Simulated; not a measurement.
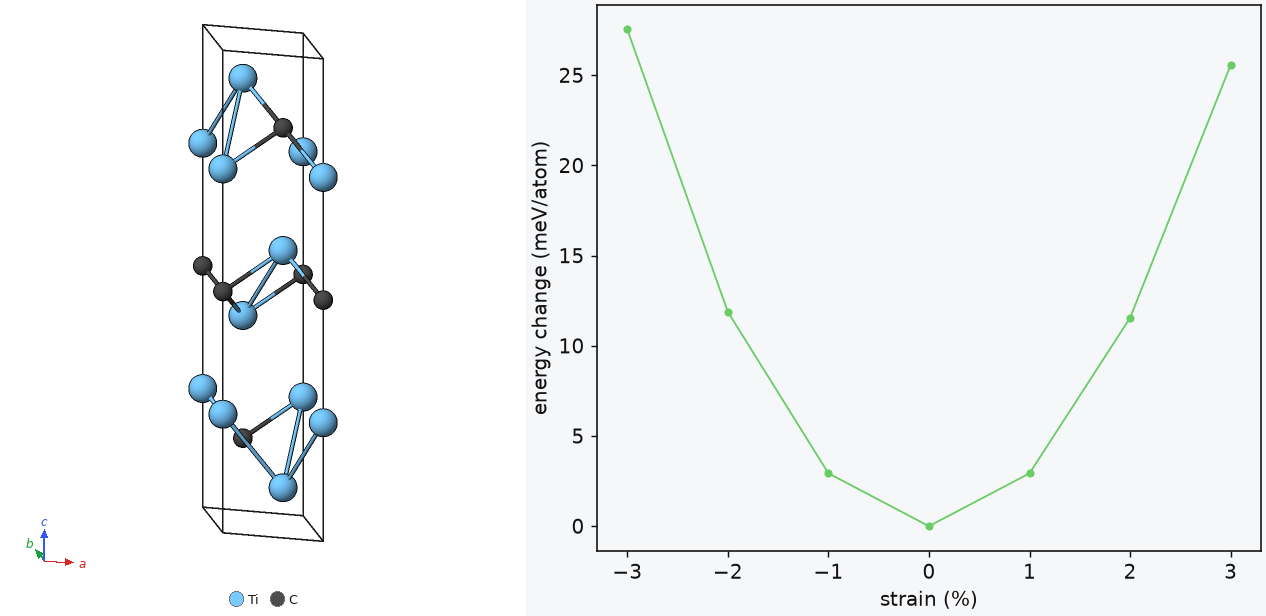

Plotted: energy change against strain for Ti₂C, space group R-3m (No. 166). The cell is drawn beside the plot.

The given structure:
```yaml
crystal:
  lattice:
    - [3.05281, 0.00000, 0.00000]
    - [-1.52640, 2.64381, 0.00000]
    - [0.00000, 0.00000, 14.31823]
  atoms:
    - { symbol: Ti, position: [0.33333, 0.66667, 0.91248] }
    - { symbol: Ti, position: [0.00000, 0.00000, 0.75418] }
    - { symbol: Ti, position: [0.00000, 0.00000, 0.24582] }
    - { symbol: Ti, position: [0.66667, 0.33333, 0.08752] }
    - { symbol: Ti, position: [0.66667, 0.33333, 0.57915] }
    - { symbol: Ti, position: [0.33333, 0.66667, 0.42085] }
    - { symbol: C, position: [0.66667, 0.33333, 0.83333] }
    - { symbol: C, position: [0.33333, 0.66667, 0.16667] }
    - { symbol: C, position: [0.00000, 0.00000, 0.50000] }
```

Calculation: energy, stress and cell of a relaxed crystal along a series of strains, atoms and what the cell freedom names relaxed within the symmetry; stress is positive in compression; plane waves with PAW datasets, Γ-centred k mesh; energies extrapolated to zero smearing. Level: PBEsol, no spin polarisation.

```tsv
setting	value
wave cutoff	420 eV
k mesh	12×12×4
occupations	Gaussian
smearing width	0.1 eV
strain kind	biaxial in the ab plane
cell freedom	length and tilt of c free
```

From this curve and the settings, what does the calculation give for the volume change, c/a and stress xx at the same points?

The volume change rises from −4.15 % at strain −3 % to 4.23 % at 3 %. The c/a falls from 4.9255 at strain −3 % to 4.4737 at 3 %. The stress xx falls from 12.21 GPa at strain −3 % to −10.22 GPa at 3 %, and changes sign near 0 %.

| strain (%) | volume change (%) | c/a | stress xx (GPa) |
| --- | --- | --- | --- |
| −3 | −4.15 | 4.9255 | 12.21 |
| −2 | −2.78 | 4.8446 | 7.76 |
| −1 | −1.41 | 4.7658 | 3.76 |
| 0 | 0.00 | 4.6902 | 0.00 |
| 1 | 1.42 | 4.6168 | −3.61 |
| 2 | 2.83 | 4.5448 | −7.03 |
| 3 | 4.23 | 4.4737 | −10.22 |

Wall time of the runs with 9 atoms in the input: PBEsol single point, 14 s; PBEsol cell relaxation (6 runs), 60 to 65 s each. They ran on one thread of Intel Xeon 6975P-C (Granite Rapids). Launch command: `dft run input.yaml --threads 1 --pin off --max-ram 2560MiB --backend cpu --events-out ev --progress --plain --runs-dir out`. The times give a sense of scale, and aren't a controlled comparison. The hosts were shared with other jobs. The program was a development build.
